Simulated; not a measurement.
Single-point calculation of SnS (part 1 of 2)

- system: SnS (slab, 16 atoms in the cell)
- method: DFT PBE, scalar-relativistic, plane waves, PAW, no spin polarisation

The structure derives from an entry of the Crystallography Open Database. It belongs to a series of runs on one base structure; here: repeats removed: -2. Figures and captions count atoms from 1; the log counts them from 0 in places.

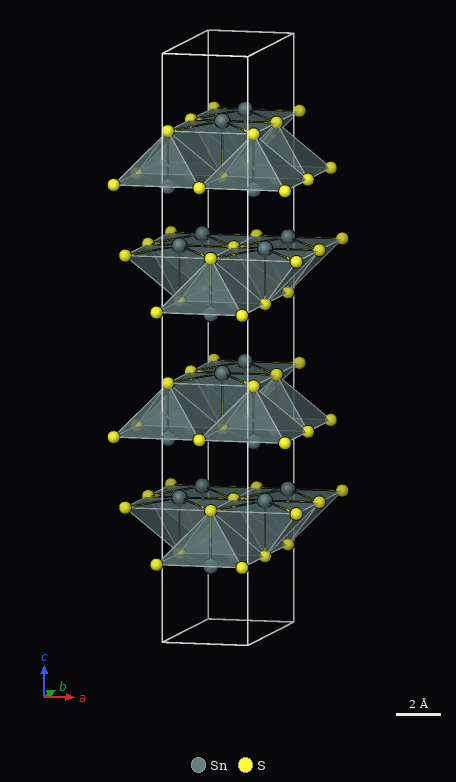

Figure 1. The structure (polyhedral view of the 1 × 2 repeat of the cell, with the vacuum cut short, seen slightly off an axis; polyhedra are completed across the faces of the cell).

### Key numbers

| quantity | value |
| --- | --- |
| outcome | converged |
| electrons treated | 160 |
| free energy | −55417.0924 eV |
| vacuum level above the Fermi level, top face | 3.91 eV |
| vacuum level above the Fermi level, bottom face | 3.91 eV |
| Fermi energy | 4.122 eV |
| gap on the k-point mesh | 0.68 eV |
| work function (upper face) | 3.91 eV |
| largest force (length of the vector) | 0.094 eV/Å |
| hardware | 1 thread of AMD EPYC (Zen 5), 16 GiB of memory available, shared host |
| wall time | 69 s |
| peak memory | 1.4 GiB |

The program warns: the exchange-correlation potential is rough where the density is thin.

### Input
```yaml
crystal:
  lattice:
    - [4.1181592744, 0.0, 0.0]
    - [0.0, 4.1190738607, 0.0]
    - [0.0, 0.0, 35.6060850417]
  atoms:
    - { symbol: Sn, position: [0.5, 0.25, 0.2106381533] }
    - { symbol: S, position: [0.0, 0.75, 0.218405196] }
    - { symbol: S, position: [0.5, 0.25, 0.2836611298] }
    - { symbol: Sn, position: [0.0, 0.75, 0.2914281725] }
    - { symbol: Sn, position: [0.0, 0.25, 0.3766160447] }
    - { symbol: S, position: [0.5, 0.75, 0.3843830874] }
    - { symbol: S, position: [0.0, 0.25, 0.4496390212] }
    - { symbol: Sn, position: [0.5, 0.75, 0.4574060639] }
    - { symbol: Sn, position: [0.5, 0.25, 0.5425939361] }
    - { symbol: S, position: [0.0, 0.75, 0.5503609788] }
    - { symbol: S, position: [0.5, 0.25, 0.6156169126] }
    - { symbol: Sn, position: [0.0, 0.75, 0.6233839553] }
    - { symbol: Sn, position: [0.0, 0.25, 0.7085718275] }
    - { symbol: S, position: [0.5, 0.75, 0.7163388702] }
    - { symbol: S, position: [0.0, 0.25, 0.781594804] }
    - { symbol: Sn, position: [0.5, 0.75, 0.7893618467] }
basis:
  ecutwfc: 420
kpoints:
  mp_grid: { grid: [9, 9, 1] }
hamiltonian:
  xc: pbe
scf:
  occupations: { method: gaussian, width: 0.05 }
output:
  forces: true
  stress: true
  eigenvalues: true
  write_density: true
  write_potential: true
  elf: true
  volumetric_format: npy
efield:
  axis: 3
  dipole_correction: true
  ramp_width: 0.04
```

Command:
```bash
dft run input.yaml --threads 1 --pin off --max-ram 2560MiB --backend cpu --events-out ev --progress --plain --runs-dir out
```

### Log
```
Engine: dft, x86_64-unknown-linux-gnu
Pseudopotentials: kind: paw
Pseudopotential: Sn, paw, valence charge 14, recommended cutoff 420 eV (normal), Sn.paw
Pseudopotential: S, paw, valence charge 6, recommended cutoff 420 eV (normal), S.paw
Functional definition: PBE
  parameter kappa = 0.804
  parameter beta = 0.06672455060314922
  exchange = pbe_x(kappa = kappa, mu = beta*pi^2/3)
  correlation = pbe_c(beta = beta)
Crystal: 16 atoms, lattice volume = 603.986 Å³
Basis set: ecut = 420 eV, 11759 PW (Γ), exchange–correlation on 60×60×480 points (8 copies of the dense FFT grid, shifted against one another)
Bands: 96, of which v1, the nominal top of the filled ones, is band 80 counted from 1 (79 counted from 0)
Symmetry: 4 space group operations
k-points: 25 of 81
Non-local potential: Sn, projectors of the file, l = 0: 2, l = 1: 2, l = 2: 2, l = 3: 2
Non-local potential: S, projectors of the file, l = 0: 2, l = 1: 2, l = 2: 2
PAW form: soft (Blöchl's): semilocal exchange-correlation on the pseudo side does not see the compensation charge
PAW one-centre angular grid: Sn, 590 points (default); XC on 64 Gauss nodes
PAW one-centre angular grid: S, 110 points (default); XC on 64 Gauss nodes
Initial density: superposition of atomic densities (neutral atoms: chi_scale 0, normalization atom), corrected by the library's trained network
Initial wavefunctions: pseudopotential atomic-orbital guess
Functional: x = pbe(κ = 0.804, μ = 0.2195149727645171), c = pbe(β = 0.06672455060314922)
SCF iter   1: F=—  HF=-55417.096719 eV  |F-HF|=—  |Δ(HF+E_count)|=         —  Δρ=1.14e-3  dr2=2.39e-2  ethr=1.77e-3  p=0.000 e·Å  D=1.94e-13 V/Å  ΔV_dip=-0.00 eV  dr2_dipole=3.02e-8  V_vac-E_F(+/−)=4.00/4.00 eV  ⟨swp⟩=7.7  Hψ=10255  notcnv=0  defer=25
efield: sawtooth ramp at fractional position 0.9800 (placed from the atoms, in the widest stretch of the axis that holds none; the zero of the levels goes with the place), width 0.0400; the density the first Hamiltonian is built on has a dipole p = 0.000 e·Å; the dipole correction subtracts the counter field D = 1.94e-13 V/Å, which shifts the + side's vacuum level by -0.00 eV against the − side's; the planar-averaged density in the ramp window peaks in size at 3.3e-6 e/Å³
preconditioner: auto → Resta (q_TF=auto, 2.186 Å⁻¹)  ε∞=2.4  [insulator: Δε(μ)=0.658 eV  Ē_g=16.096 eV  σ=0.050 eV  W_gap=1.00  n_scr=112 (ndim 8)  ℏωp=19.1 eV  f_vac=0.326  D(μ)=0.00/eV (n_scr^D=0)  ε∞_Penn≈2.4  vacuum switching on, ρ_ref=1.9e-2 e/Å³]
SCF iter   2: F=—  HF=-55417.093798 eV  |F-HF|=—  |Δ(HF+E_count)|=   2.92e-3  Δρ=7.18e-4  dr2=2.82e-2  ethr=1.50e-5  p=0.000 e·Å  D=2.88e-5 V/Å  ΔV_dip=-0.00 eV  dr2_dipole=2.64e-7  V_vac-E_F(+/−)=4.10/4.11 eV  ⟨swp⟩=2.6  Hψ=5086  notcnv=0  defer=111
SCF iter   3: F=—  HF=-55417.092007 eV  |F-HF|=—  |Δ(HF+E_count)|=   1.79e-3  Δρ=4.48e-4  dr2=5.07e-3  ethr=1.50e-5  p=-0.000 e·Å  D=-2.06e-5 V/Å  ΔV_dip=0.00 eV  dr2_dipole=1.20e-7  V_vac-E_F(+/−)=3.94/3.94 eV  ⟨swp⟩=2.0  Hψ=2757  notcnv=0  defer=111
SCF iter   4: F=—  HF=-55417.092110 eV  |F-HF|=—  |Δ(HF+E_count)|=   1.03e-4  Δρ=2.12e-4  dr2=5.35e-4  ethr=3.17e-6  p=0.000 e·Å  D=2.28e-5 V/Å  ΔV_dip=-0.00 eV  dr2_dipole=1.41e-7  V_vac-E_F(+/−)=3.94/3.94 eV  ⟨swp⟩=2.0  Hψ=2606  notcnv=0  defer=111
SCF iter   5: F=—  HF=-55417.092230 eV  |F-HF|=—  |Δ(HF+E_count)|=   1.20e-4  Δρ=9.64e-5  dr2=1.52e-4  ethr=3.34e-7  p=-0.000 e·Å  D=-3.47e-5 V/Å  ΔV_dip=0.00 eV  dr2_dipole=3.39e-7  V_vac-E_F(+/−)=3.92/3.92 eV  ⟨swp⟩=2.0  Hψ=2763  notcnv=0  defer=111
SCF iter   6: F=—  HF=-55417.092230 eV  |F-HF|=—  |Δ(HF+E_count)|=   3.91e-8  Δρ=5.70e-5  dr2=2.19e-5  ethr=9.51e-8  p=0.000 e·Å  D=2.35e-5 V/Å  ΔV_dip=-0.00 eV  dr2_dipole=1.55e-7  V_vac-E_F(+/−)=3.91/3.91 eV  ⟨swp⟩=2.0  Hψ=2666  notcnv=0  defer=111
SCF iter   7: F=—  HF=-55417.092448 eV  |F-HF|=—  |Δ(HF+E_count)|=   2.17e-4  Δρ=1.96e-5  dr2=6.36e-6  ethr=1.37e-8  p=-0.000 e·Å  D=-1.22e-4 V/Å  ΔV_dip=0.00 eV  dr2_dipole=4.20e-6  V_vac-E_F(+/−)=3.92/3.91 eV  ⟨swp⟩=2.0  Hψ=4400  notcnv=0  defer=137
SCF iter   8: F=—  HF=-55417.092448 eV  |F-HF|=—  |Δ(HF+E_count)|=   2.83e-8  Δρ=1.27e-5  dr2=4.62e-6  ethr=3.97e-9  p=0.000 e·Å  D=1.23e-4 V/Å  ΔV_dip=-0.00 eV  dr2_dipole=4.28e-6  V_vac-E_F(+/−)=3.91/3.91 eV  ⟨swp⟩=2.0  Hψ=2714  notcnv=0  defer=137
SCF iter   9: F=—  HF=-55417.092447 eV  |F-HF|=—  |Δ(HF+E_count)|=   7.23e-7  Δρ=7.30e-6  dr2=4.48e-7  ethr=2.89e-9  p=0.000 e·Å  D=2.17e-5 V/Å  ΔV_dip=-0.00 eV  dr2_dipole=1.30e-7  V_vac-E_F(+/−)=3.91/3.91 eV  ⟨swp⟩=2.0  Hψ=2519  notcnv=0  defer=137
SCF iter  10: F=-55417.092447 eV  HF=-55417.092447 eV  |F-HF|=2.83e-8  |Δ(HF+E_count)|=   2.77e-8  Δρ=1.84e-6  dr2=4.64e-8  ethr=6.25e-11  p=0.000 e·Å  D=5.15e-6 V/Å  ΔV_dip=-0.00 eV  dr2_dipole=8.25e-9  V_vac-E_F(+/−)=3.91/3.91 eV  ⟨swp⟩=16.4  Hψ=22008  notcnv=0
SCF 1 converged in 10 iterations: F = -55417.092447 eV  dr2 = 4.64e-8
  greatest PAW one-centre occupation: 0.992 electrons in one spin orbital (limit 2), on the Sn atom at site 3 (counted from 0), in its partial waves of l = 2
```

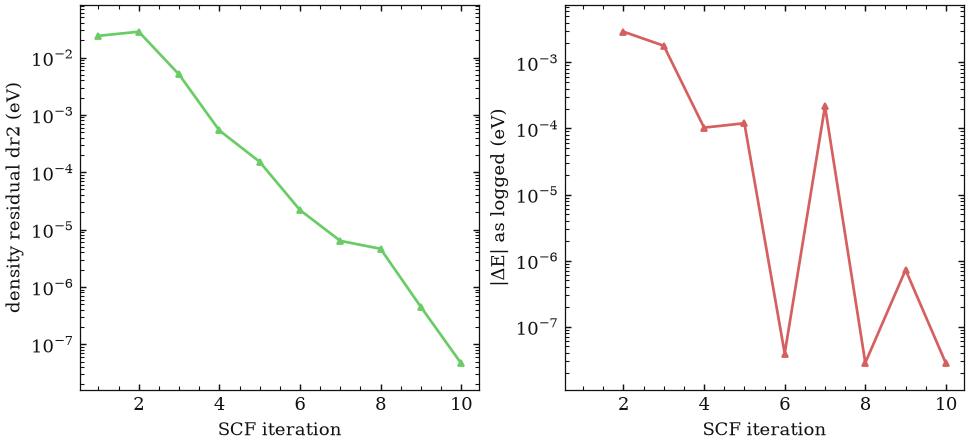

Figure 2. Convergence of the self-consistent field: density residual dr2 and size of the energy change against the SCF iteration. The residual falls almost steadily, with no more than small rises.

```
WARN: The output density's exchange-correlation potential varies sharply where the density is thin. Do not read a vacuum level from v_tot or v_xc, or from such a field of the output density. On a cell that repeats whose density bears no net charge and no dipole along the vacuum's axis use v_es (v_loc + v_h of the components); under efield.dipole_correction with no amplitude use v_es + v_field, which holds any external_charges[].barrier, or the levels of the report's work_function block, which leave it out; under a non-zero efield.amplitude the vacuum is tilted and has no level; on a cell that repeats and bears such a dipole with no correction it is tilted too, and efield.dipole_correction with no amplitude gives each side of its ramp a level where efield: is served; in a cell that repeats whose density bears a net charge (total_charge, or a fill off its count) it is curved and has none; of a slab under crystal.periodic whose density bears no net charge use v_es, which has a level on each side, short of where the two are joined; of another it falls or rises all the way out and has none; of a slab beside external_charges read slab_vacuum_level instead, which it has where they leave it neutral. The grid or the basis barely resolves most such structure, and the values can differ between equally converged runs; as a rule a tighter scf.convergence.dr2_threshold does not remove it. Where the density itself ripples (under the LDA too) a higher basis.ecutwfc lessens it. The files hold the spikes' plane waves up to the density's cutoff. Files: v_tot_of_output_density and the like, and their columns of v_z.tsv (output.write_potential); v_xc_of_output_density and the like, and their columns of v_comp_z.tsv (output.write_potential_components). Measured: with its Gaussian average of σ = 0.25 Å subtracted twice, the exchange-correlation potential is over 0.1 eV at 22 of the grid points where the equally averaged density (valence and model cores) is under 1e-3 e/Å³, and 0.140 eV at the most among them, at an averaged density of 1.1e-8 e/Å³. See output.write_potential in the manual, Limitations
SCF converged after 10 iterations
Free energy (F): -55417.092447 eV
Harris-Foulkes:  -55417.092447 eV  (|F-HF|=2.83e-8)
Internal energy: -55417.092447 eV  (E = F + TS)
E sigma→0 (E₀):  -55417.092447 eV
Fermi energy:    4.121706 eV
Dipole field:    D = -0.000065 V/Å  (p = -0.000217 e·Å, saw-weighted, corrected)
Work function:   Φ+ = 3.9129 eV   Φ− = 3.9105 eV
Levels:          The Fermi level and band energies are counted from a zero that moves with the ramp; work functions are not
--- Per-component energies (eV) ---
  E_band       = -1523.760520
  E_kinetic    = 2328.482584
  E_local      = -103868.085746  (includes V_loc(G=0)·N_el)
  E_nonlocal   = -34.117990
  E_hartree    = 52179.176925
  E_xc         = -3840.029828
  E_vxc        = -1467.836116  (∫ρ·V_xc dr)
  E_paw        = -37867.729040  (= ΣΔE_a)
  E_vpaw       = -2840.545262  (= ΣTr[D̂ρ^β])
  E_aug_tail   = 0.000009  (compensation charges beyond the density's cutoff)
  E_efield     = 0.000000  (sawtooth field / dipole correction)
  E_vefield    = 0.000000  (∫n·V_field dr)
  E_ewald      = 35685.210637
  E_smearing   = -0.000000  (= −TS)
  E_closure    = -0.000000  (closes the sum)
  Σ components = -55417.092447   (vs F -55417.092447, Δ=0.00e0)
--- Forces (eV/Å), atoms counted from 1 ---
  atom   1  Sn     0.00000000     0.00000000     0.09439603
  atom   2  S      0.00000000     0.00000000     0.01327741
  atom   3  S     -0.00000000     0.00000000    -0.07481806
  atom   4  Sn    -0.00000000     0.00000000    -0.03042319
  atom   5  Sn    -0.00000000     0.00000000    -0.00137748
  atom   6  S      0.00000000     0.00000000     0.00165640
  atom   7  S     -0.00000000     0.00000000    -0.00232953
  atom   8  Sn    -0.00000000     0.00000000    -0.00349484
  atom   9  Sn     0.00000000     0.00000000     0.00339971
  atom  10  S      0.00000000     0.00000000     0.00242055
  atom  11  S     -0.00000000     0.00000000    -0.00156272
  atom  12  Sn     0.00000000     0.00000000     0.00130127
  atom  13  Sn     0.00000000     0.00000000     0.03039160
  atom  14  S      0.00000000     0.00000000     0.07483930
  atom  15  S     -0.00000000     0.00000000    -0.01324931
  atom  16  Sn    -0.00000000     0.00000000    -0.09441159
  max |Σ_I F_I| component: 1.55e-5 eV/Å
--- Stress (GPa, compression-positive) ---
        0.038452      -0.000000      -0.000000
       -0.000000       0.037898      -0.000000
       -0.000000      -0.000000      -0.156277
  P = ⅓ Tr σ = -0.0266 GPa (-0.266 kbar)
--- Band table (eV; the first three rows and the last of 25) ---
```
